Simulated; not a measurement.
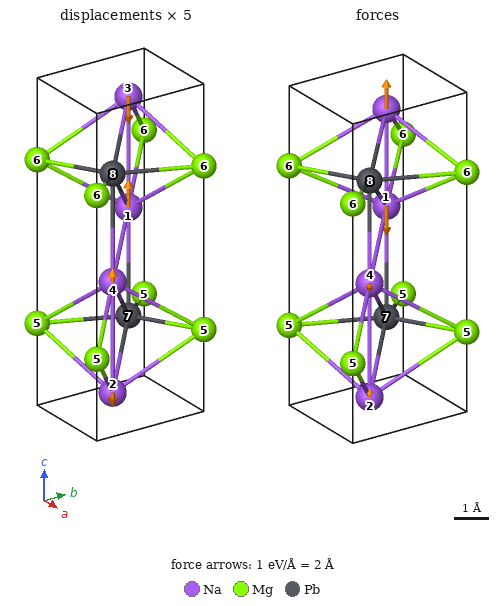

Left: solid Na2MgPb (set up in P6_3/mmc) in its unrelaxed database cell, with orange arrows for the displacements applied to it (without the part that the change of the cell carries along). Right: the displaced structure with the computed forces. Besides, the cell is strained by −2.5 % along c and +6.6 % across it (volume +10.7 %). A ball-and-stick model of the cell of the calculation, seen slightly off an axis.

Theory: DFT PBEsol, scalar-relativistic, plane waves, PAW. Set-up: plane-wave cutoff 420 eV; k-point mesh 12 × 12 × 4; occupations gaussian; smearing width 0.1 eV; no spin polarisation.

### Where do the forces point?

The Na atoms are displaced by up to 0.17 Å (root mean square over those that move 0.14 Å) relative to the cell: Na1 0.17 Å along +c. No relaxation follows. Among the bonded contacts that change: Na–Na 3.442 → 3.010 to 3.535 Å, Mg–Pb 2.950 → 3.144 Å, Mg–Na 3.416 → 3.485 to 3.606 Å, Na–Pb 3.416 → 3.485 to 3.606 Å. The space group (tolerance 0.01 Å) goes from P6_3/mmc (No. 194) to P-6m2 (No. 187). It costs 60.5 meV per atom. The pressure goes from −0.3 to −2.2 GPa. The principal stresses (compression positive) are 0.3 GPa along c and −3.4 GPa across it. The largest forces, 0.47 eV/Å, act on Na1 and Na3; on Na1 it points along −c. The forces point straight back along the displacements (cosine −0.98).

Of two timed runs behind this (PBEsol single point; inputs of 8 atoms), the shorter needed 45 s of wall time and the longer 75 s, on one thread of Arm Neoverse V2. Launch command: `dft run input.yaml --threads 1 --pin off --max-ram 2560MiB --backend cpu --events-out ev --progress --plain --runs-dir out`. The hosts were shared with other jobs. The program was a development build.
